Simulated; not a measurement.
Run report: ZrO2, field-gradient calculation

- system: ZrO2 (P4₂/nmc, 6 atoms in the cell)
- method: DFT, PBE, plane-wave PAW, default files, scalar-relativistic, frozen cores, no spin polarisation

The structure derives from a Materials Project entry.

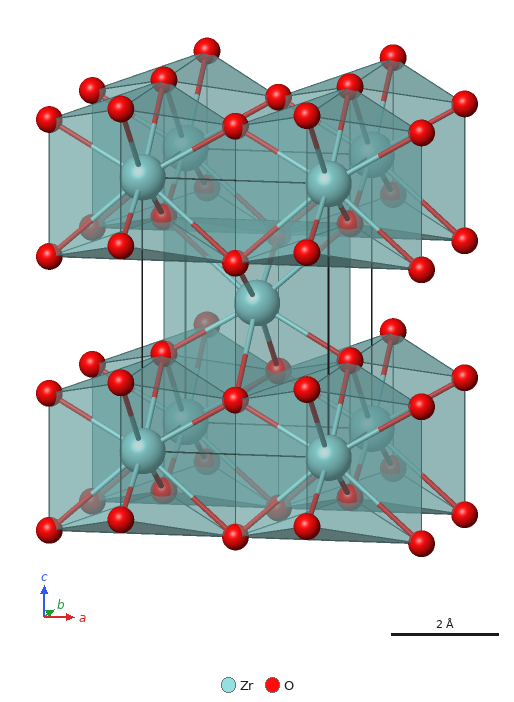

**Figure 1.** The structure (polyhedral view of the cell of the calculation, seen slightly off an axis; polyhedra are completed across the faces of the cell).

Key numbers

```json
{"quantity": "outcome", "value": "converged"}
{"quantity": "space group (tolerance 0.01 Å)", "value": "P4₂/nmc (137)"}
{"quantity": "electrons treated", "value": "48"}
{"quantity": "free energy", "value": "−10647.8286 eV"}
{"quantity": "Fermi energy", "value": "13.145 eV"}
{"quantity": "gap on the k-point mesh", "value": "4.06 eV"}
{"quantity": "pressure", "value": "3.74 GPa"}
{"quantity": "field gradient V_zz (10²¹ V/m²)", "value": "Zr 5.54, Zr 5.54, O 0.81, O 0.81, O 0.81, O 0.81"}
{"quantity": "largest force (length of the vector), held atoms and coordinates included", "value": "0.008 eV/Å"}
{"quantity": "hardware", "value": "1 thread of Intel Xeon @ 2.90GHz (Ice Lake), 64 GiB of memory available, shared host"}
{"quantity": "wall time", "value": "2.3 s"}
{"quantity": "peak memory", "value": "0.41 GiB"}
```

The program warns: the field gradients leave out spin–orbit coupling.

The input
```yaml
crystal:
  lattice:
    - [3.60016846, 0.0, 0.0]
    - [0.0, 3.60016846, 0.0]
    - [0.0, 0.0, 5.22515604]
  atoms:
    - { symbol: Zr, position: [0.0, 0.0, 0.0] }
    - { symbol: Zr, position: [0.5, 0.5, 0.5] }
    - { symbol: O, position: [0.0, 0.5, 0.30177491] }
    - { symbol: O, position: [0.0, 0.5, 0.80177491] }
    - { symbol: O, position: [0.5, 0.0, 0.69822509] }
    - { symbol: O, position: [0.5, 0.0, 0.19822509] }
kpoints:
  mp_grid: { grid: [5, 5, 4] }
scf:
  occupations: { method: fermi_dirac, width: 0.02 }
hamiltonian:
  xc: pbe
  pseudopotentials: { kind: paw, frozen_core: stored }
output:
  forces: true
  stress: true
  populations: true
  efg: { quadrupole_moments_barn: { Zr: -0.176, O: -0.02558 } }
```

Launch command:
```bash
dft run input.yaml --threads 1 --pin off --max-ram 3072MiB --backend cpu --events-out ev --progress --plain --runs-dir out
```

Output
```
Zr: output.efg is read without spin–orbit coupling, which moves field gradients at and beside such atoms by some per cent and up to a factor of two; PAW files take it under magnetization.noncollinear and magnetization.spin_orbit
Engine: dft, x86_64-unknown-linux-gnu
Pseudopotentials: kind: paw
Pseudopotential: Zr, paw, valence charge 12, recommended cutoff 420 eV (normal), Zr.paw
Pseudopotential: O, paw, valence charge 6, recommended cutoff 420 eV (normal), O.paw
Functional definition: PBE
  parameter kappa = 0.804
  parameter beta = 0.06672455060314922
  exchange = pbe_x(kappa = kappa, mu = beta*pi^2/3)
  correlation = pbe_c(beta = beta)
Crystal: 6 atoms, lattice volume = 67.724 Å³
Basis set: ecut = 420 eV, 1297 PW (Γ), exchange–correlation on 50×50×72 points (8 copies of the dense FFT grid, shifted against one another)
Bands: 30, of which v1, the nominal top of the filled ones, is band 24 counted from 1 (23 counted from 0)
Symmetry: 16 space group operations
Space group: P42/nmc (ITA 137), of the structure as read, at distance tolerance 4.1e-5 Å
k-points: 18 of 100
Non-local potential: Zr, projectors of the file, l = 0: 3, l = 1: 2, l = 2: 2, l = 3: 2
Non-local potential: O, projectors of the file, l = 0: 2, l = 1: 2, l = 2: 1
PAW form: soft (Blöchl's): semilocal exchange-correlation on the pseudo side does not see the compensation charge
PAW one-centre angular grid: Zr, 590 points (default); XC on 64 Gauss nodes
PAW one-centre angular grid: O, 110 points (default); XC on 64 Gauss nodes
Initial density: superposition of atomic densities (neutral atoms: chi_scale 0, normalization atom), corrected by the library's trained network
Initial wavefunctions: pseudopotential atomic-orbital guess
Functional: x = pbe(κ = 0.804, μ = 0.2195149727645171), c = pbe(β = 0.06672455060314922)
SCF iter   1: F=—  HF=-10647.828634 eV  |F-HF|=—  |Δ(HF+E_count)|=         —  Δρ=3.22e-3  dr2=1.56e-3  ethr=1.77e-3  ⟨swp⟩=5.7  Hψ=2241  notcnv=0
preconditioner: auto → Resta (q_TF=auto, 2.576 Å⁻¹)  ε∞=4.2  [insulator: Δε(μ)=4.068 eV  Ē_g=16.735 eV  σ=0.020 eV  W_gap=1.00  n_scr=20 (ndim 8)  ℏωp=29.9 eV  f_vac=0.019  D(μ)=0.00/eV (n_scr^D=0)  ε∞_Penn≈4.2]
SCF iter   2: F=—  HF=-10647.828471 eV  |F-HF|=—  |Δ(HF+E_count)|=   1.64e-4  Δρ=1.65e-3  dr2=4.27e-4  ethr=3.25e-6  ⟨swp⟩=2.0  Hψ=1162  notcnv=0  defer=17
SCF iter   3: F=—  HF=-10647.828727 eV  |F-HF|=—  |Δ(HF+E_count)|=   2.56e-4  Δρ=2.75e-4  dr2=3.05e-5  ethr=8.89e-7  ⟨swp⟩=2.2  Hψ=850  notcnv=0  defer=17
SCF iter   4: F=—  HF=-10647.828589 eV  |F-HF|=—  |Δ(HF+E_count)|=   1.38e-4  Δρ=8.16e-5  dr2=2.81e-6  ethr=6.36e-8  ⟨swp⟩=2.0  Hψ=792  notcnv=0  defer=17
SCF iter   5: F=—  HF=-10647.828591 eV  |F-HF|=—  |Δ(HF+E_count)|=   1.79e-6  Δρ=1.79e-5  dr2=1.20e-7  ethr=5.85e-9  ⟨swp⟩=2.0  Hψ=728  notcnv=0  defer=17
SCF iter   6: F=-10647.828591 eV  HF=-10647.828591 eV  |F-HF|=1.57e-8  |Δ(HF+E_count)|=   1.38e-7  Δρ=6.47e-6  dr2=1.71e-8  ethr=2.08e-10  ⟨swp⟩=7.2  Hψ=2072  notcnv=0
SCF 1 converged in 6 iterations: F = -10647.828591 eV  dr2 = 1.71e-8
  greatest PAW one-centre occupation: 0.995 electrons in one spin orbital (limit 2), on the Zr atom at site 1 (counted from 0), in its partial waves of l = 0
SCF converged after 6 iterations
Free energy (F): -10647.828591 eV
Harris-Foulkes:  -10647.828591 eV  (|F-HF|=1.57e-8)
Internal energy: -10647.828591 eV  (E = F + TS)
E sigma→0 (E₀):  -10647.828591 eV
Fermi energy:    13.144779 eV
--- Per-component energies (eV) ---
  E_band       = -145.391536
  E_kinetic    = 1375.395920
  E_local      = -2350.651290  (includes V_loc(G=0)·N_el)
  E_nonlocal   = 343.002312
  E_hartree    = 776.246566
  E_xc         = -623.790647
  E_vxc        = -765.463795  (∫ρ·V_xc dr)
  E_paw        = -6537.914783  (= ΣΔE_a)
  E_vpaw       = -300.180079  (= ΣTr[D̂ρ^β])
  E_aug_tail   = 0.010103  (compensation charges beyond the density's cutoff)
  E_ewald      = -3630.126773
  E_smearing   = -0.000000  (= −TS)
  E_closure    = 0.000000  (closes the sum)
  Σ components = -10647.828591   (vs F -10647.828591, Δ=0.00e0)
--- Forces (eV/Å), atoms counted from 1 ---
  atom   1  Zr     0.00000000     0.00000000     0.00000000
  atom   2  Zr     0.00000000     0.00000000     0.00000000
  atom   3  O      0.00000000     0.00000000     0.00840222
  atom   4  O      0.00000000     0.00000000     0.00840222
  atom   5  O      0.00000000     0.00000000    -0.00840222
  atom   6  O      0.00000000     0.00000000    -0.00840222
  max |Σ_I F_I| component: 3.47e-18 eV/Å
--- Stress (GPa, compression-positive) ---
        3.869825       0.000000       0.000000
        0.000000       3.869825       0.000000
        0.000000       0.000000       3.483625
  P = ⅓ Tr σ = 3.7411 GPa (37.411 kbar)
--- PAW observables at the nuclei: V_zz in 10²¹ V/m², potentials from the cell's mean, atoms counted from 1 ---
  atom   1  Zr V_zz =    +5.535762   η = 0.0000   by run symmetry: allowed   C_q = -23.5583 MHz
            electrostatic potential = -5926.102598 V   contact ρ = none
  atom   2  Zr V_zz =    +5.535762   η = 0.0000   by run symmetry: allowed   C_q = -23.5583 MHz
            electrostatic potential = -5926.102598 V   contact ρ = none
  atom   3  O  V_zz =    +0.814978   η = 0.1282   by run symmetry: allowed   C_q = -0.5041 MHz
            electrostatic potential = -628.510559 V   contact ρ = none
  atom   4  O  V_zz =    +0.814978   η = 0.1282   by run symmetry: allowed   C_q = -0.5041 MHz
            electrostatic potential = -628.510559 V   contact ρ = none
  atom   5  O  V_zz =    +0.814978   η = 0.1282   by run symmetry: allowed   C_q = -0.5041 MHz
            electrostatic potential = -628.510559 V   contact ρ = none
  atom   6  O  V_zz =    +0.814978   η = 0.1282   by run symmetry: allowed   C_q = -0.5041 MHz
            electrostatic potential = -628.510559 V   contact ρ = none
--- Band table (eV; the first three rows and the last of 18) ---
  k-point 0: bands = ["-36.3140", "-36.2624", "-14.8617", "-14.3323", "-14.3323", "-14.2243", "-14.1871", "-14.1871", "-6.4208", "-5.2034", "-4.5887", "-4.2859", "6.2448", "6.5009", "6.6666", "6.6666", "8.7106", "8.7106", "9.8067", "9.8067", "10.3968", "10.9548", "11.0069", "11.0069", "15.1579", "15.6740", "16.3478", "16.3971", "17.6944", "17.9905"]
  k-point 1: bands = ["-36.3065", "-36.2700", "-14.7785", "-14.3295", "-14.3114", "-14.3114", "-14.2086", "-14.2086", "-6.1681", "-5.0809", "-4.8884", "-4.4268", "6.7202", "6.8395", "6.8395", "7.0521", "8.1340", "8.1340", "9.5673", "10.1054", "10.2618", "10.2618", "11.0469", "11.0469", "15.3080", "15.9025", "16.1439", "16.4143", "18.3742", "18.7901"]
  k-point 2: bands = ["-36.2883", "-36.2883", "-14.5647", "-14.5647", "-14.2643", "-14.2643", "-14.2561", "-14.2561", "-5.5474", "-5.5474", "-4.7665", "-4.7665", "7.2547", "7.2547", "7.4660", "7.4660", "7.9934", "7.9934", "8.4534", "8.4534", "10.5675", "10.5675", "11.0878", "11.0878", "15.6998", "15.6998", "16.3110", "16.3110", "19.4638", "19.4638"]
  k-point 17: bands = ["-36.2581", "-36.2581", "-14.6915", "-14.6915", "-14.6526", "-14.6526", "-14.3333", "-14.3333", "-4.7649", "-4.7649", "-4.6784", "-4.6784", "6.9677", "6.9677", "7.4523", "7.4523", "8.8312", "8.8312", "9.1744", "9.1744", "10.1217", "10.1217", "10.8311", "10.8311", "16.1607", "16.1607", "16.5829", "16.5829", "17.6924", "17.6924"]
--- Löwdin populations: 6 sites ---
  site symbol       q [e]
     0     Zr     10.5500
     1     Zr     10.5500
     2      O      6.6752
     3      O      6.6752
     4      O      6.6752
     5      O      6.6752
  spilling = 0.004147 (of n_electrons = 48.000000)
```

File populations.tsv
```
# site	symbol	l	j	q
# orbitals = lowdin
# n_electrons = 48.000000
# spilling = 0.004147
0	Zr	0_4S	-	1.953345
0	Zr	0_5S	-	0.414624
0	Zr	1_4P	-	5.978798
0	Zr	2_4D	-	2.203208
1	Zr	0_4S	-	1.953345
1	Zr	0_5S	-	0.414624
1	Zr	1_4P	-	5.978798
1	Zr	2_4D	-	2.203208
2	O	0_2S	-	1.720039
2	O	1_2P	-	4.955208
3	O	0_2S	-	1.720039
3	O	1_2P	-	4.955208
4	O	0_2S	-	1.720039
4	O	1_2P	-	4.955208
5	O	0_2S	-	1.720039
5	O	1_2P	-	4.955208
```
